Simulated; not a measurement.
This input was run:

```
crystal:
  lattice:
    - [1.5359248109, -5.1149904336, 0.0]
    - [1.5359248109, 5.1149904336, 0.0]
    - [0.0, 0.0, 7.1309721887]
  atoms:
    - { symbol: Na, position: [0.2484486875, 0.7515513125, 0.25] }
    - { symbol: Na, position: [0.7515513125, 0.2484486875, 0.75] }
    - { symbol: Ir, position: [0.5, 0.5, 0.5] }
    - { symbol: Ir, position: [0.5, 0.5, 0.0] }
    - { symbol: O, position: [0.5726022312, 0.4273977688, 0.25] }
    - { symbol: O, position: [0.4273977688, 0.5726022312, 0.75] }
    - { symbol: O, position: [0.8865463735, 0.1134536265, 0.4423172792] }
    - { symbol: O, position: [0.1134536265, 0.8865463735, 0.5576827208] }
    - { symbol: O, position: [0.8865463735, 0.1134536265, 0.0576827208] }
    - { symbol: O, position: [0.1134536265, 0.8865463735, 0.9423172792] }
basis:
  ecutwfc: 420
kpoints:
  mp_grid: { grid: [12, 12, 6] }
  band_path:
    path:
      - [[0.0, 0.0, 0.0], [-0.5, 0.5, 0.0], [-0.27254189, 0.72745811, 0.0]]
      - [[0.27254189, 0.27254189, 0.0], [0.0, 0.0, 0.0], [0.0, 0.0, 0.5], [0.27254189, 0.27254189, 0.5]]
      - [[-0.27254189, 0.72745811, 0.5], [-0.5, 0.5, 0.5], [-0.5, 0.5, 0.0]]
      - [[0.0, 0.0, 0.0], [0.0, 0.5, 0.0], [0.0, 0.5, 0.5], [0.0, 0.0, 0.5], [-0.5, 0.5, 0.5]]
    npoints: 14
hamiltonian:
  xc: pbesol
scf:
  occupations: { method: gaussian, width: 0.1 }
  n_extra_bands: 25
output:
  forces: true
  stress: true
  eigenvalues: true
  populations: true
  dos: { projected: true, de: 0.02, nscf_kmesh: { grid: [18, 18, 9] } }
  bader: true
  write_density: true
  write_potential: true
  elf: true
  volumetric_format: npy
checkpoint:
  read: start.run
  write: ck
  compress: false
  write_wavefunctions: false
  write_every: 100000
```

Launched with:
```bash
dft run input.yaml --threads 2 --pin off --max-ram 5120MiB --backend cpu --events-out ev --progress --plain --runs-dir out
```

What does the calculation give for the electronic structure? The path is Γ–Y–C0|Σ0–Γ–Z–A0|E0–T–Y|Γ–S–R–Z–T.

A metal: 3 bands cross the Fermi level along this path. The last band that the electron count would fill rises to 0.36 eV above the Fermi level between T and Y, leaving holes there, and the next band dips to 0.19 eV below it between Y and C0, holding electrons: an overlap of 0.55 eV. At S the nearest levels lie 1.04 eV below and 0.50 eV above the Fermi level. The density of states at the Fermi level isn't well fixed here: it changes fast, and within 0.3 eV it runs from 3.3 to 7.9 per eV and cell.

Spin-orbit coupling is left out, which matters for Ir.

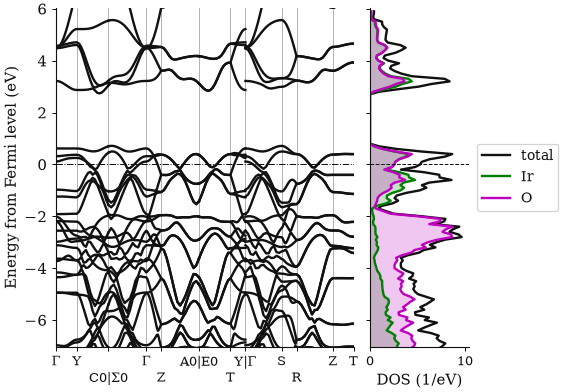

Band structure and density of states. Energies are counted from the Fermi level. The partial curves are projected on Löwdin-orthogonalised atomic shells.

Timing: a run of the calculation behind this (10 atoms in its input, 3 SCF iterations) took 3 min of wall time on 2 threads of Intel Xeon Platinum 8259CL (Skylake/Cascade Lake), with a peak memory of 2 GiB. The host was shared with other jobs. The program was a development build.
